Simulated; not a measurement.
A periodic structure is given below.

```xyz
2
Lattice="2.7214 0.0000 0.0000 -1.3607 2.3568 0.0000 0.0000 0.0000 4.3962" Properties=species:S:1:pos:R:3 pbc="T T T"
Rh    1.3607    0.7856    1.0991
Rh    0.0000    1.5712    3.2972
```

Give a crystallographic description of this input.

The element is rhodium. Its lattice is primitive hexagonal, its space group P6_3/mmc (No. 194). Among the common structure types it is hexagonal close-packed (Mg type). The cell holds two atoms. The Rh atoms are each bonded to twelve Rh in an anticuboctahedral arrangement at 2.70 to 2.72 Å. The bonds build a three-dimensional framework.

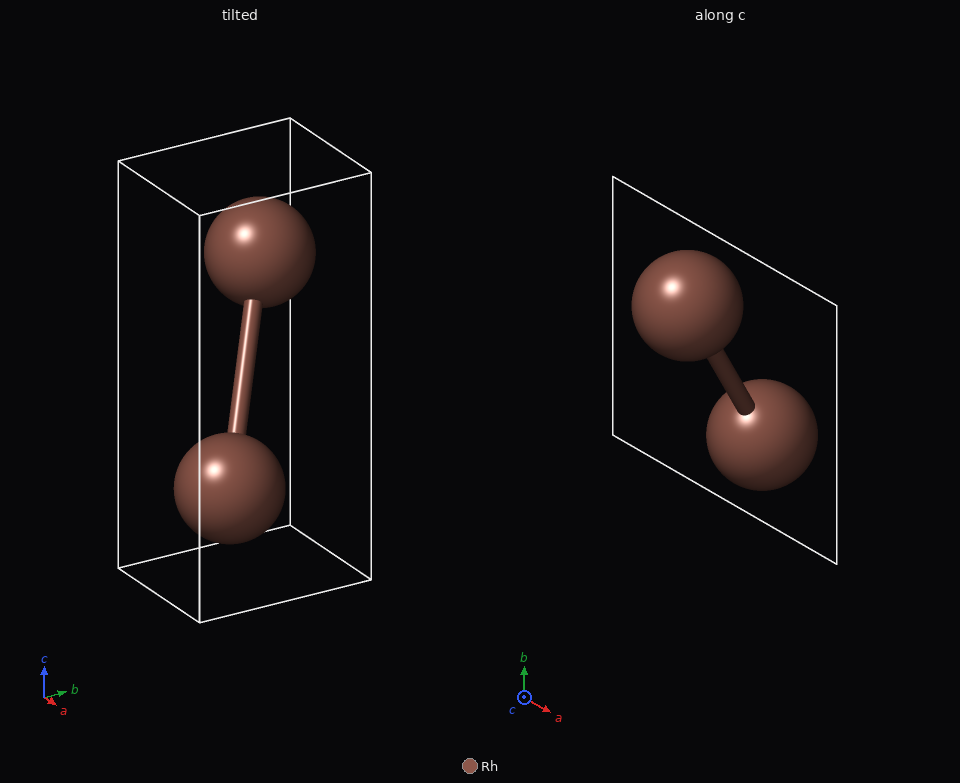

Ball-and-stick drawing of the structure, looking slightly off an axis and along the c axis. The frame is the conventional unit cell; atoms at its boundary are shown with their periodic copies. Colours: rhodium brown.

Origin of the cell: a structure listed in the Materials Project. Earlier steps of the study may have refined or changed the cell and positions. An electronic-structure calculation with the program was run on it.

The PBE single point behind this (16 atoms in its input) took 16 s of wall time on 2 threads of Arm Neoverse V1, with a peak memory of 0.97 GiB. Command: `dft run input.yaml --threads 2 --pin off --max-ram 5120MiB --backend cpu --events-out ev --progress --plain --runs-dir out`. The host was shared, and the program was a development build.
